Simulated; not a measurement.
Take the following structure.

```yaml
crystal:
  lattice:
    - [4.94649, 0.00000, 0.00000]
    - [0.00000, 4.94649, 0.00000]
    - [0.00000, 0.00000, 7.31271]
  atoms:
    - { symbol: Si, position: [0.00000, 0.00000, 0.00000] }
    - { symbol: Si, position: [0.00000, 0.50000, 0.25000] }
    - { symbol: O, position: [0.25000, 0.59817, 0.37500] }
    - { symbol: O, position: [0.09817, 0.25000, 0.12500] }
    - { symbol: O, position: [0.75000, 0.40183, 0.37500] }
    - { symbol: O, position: [0.90183, 0.75000, 0.12500] }
    - { symbol: Si, position: [0.50000, 0.50000, 0.50000] }
    - { symbol: Si, position: [0.50000, 0.00000, 0.75000] }
    - { symbol: O, position: [0.75000, 0.09817, 0.87500] }
    - { symbol: O, position: [0.59817, 0.75000, 0.62500] }
    - { symbol: O, position: [0.25000, 0.90183, 0.87500] }
    - { symbol: O, position: [0.40183, 0.25000, 0.62500] }
```

**Describe what this structure looks like.**

The stoichiometry is SiO₂. The structure has I-42d (No. 122) symmetry and a body-centred tetragonal lattice. The cell holds 12 atoms (4 Si, 8 O), Z = 4. The polyhedra are SiO4 tetrahedra; they share corners. Si is coordinated by four O in a tetrahedral arrangement at 1.61 Å. About every O there are two Si in a bent arrangement at 1.61 Å. The bonds build a three-dimensional framework.

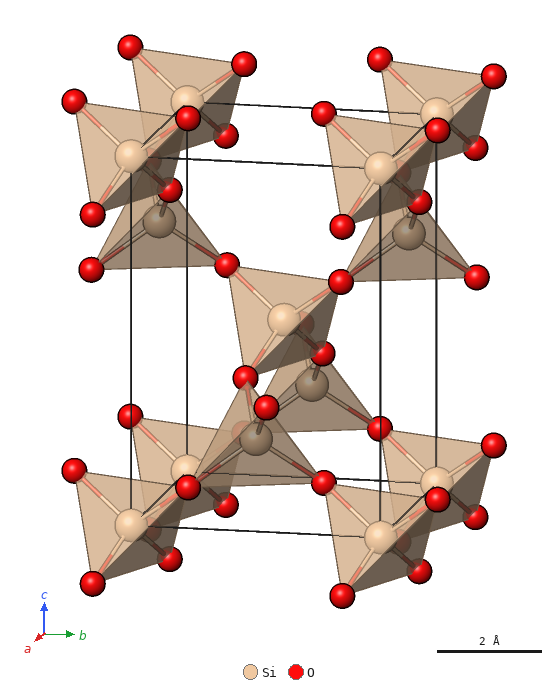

We look at a polyhedral model of the crystal slightly off an axis. One conventional unit cell is framed, with atoms on its boundary repeated. A few atoms beyond the faces are included. Colours: silicon light orange, oxygen red.

The starting point was a structure as deposited in the Crystallography Open Database. This is the structure after a relaxation with DFT r2SCAN, scalar-relativistic, plane waves, PAW.

Run time: a run of the r2SCAN cell relaxation behind this (6 atoms in its input) took 3.2 min on one thread of Arm Neoverse V1. Launch command: `dft run input.yaml --threads 1 --pin off --max-ram 2560MiB --backend cpu --events-out ev --progress --plain --runs-dir out`. The host was shared with other jobs. The program was a development build.
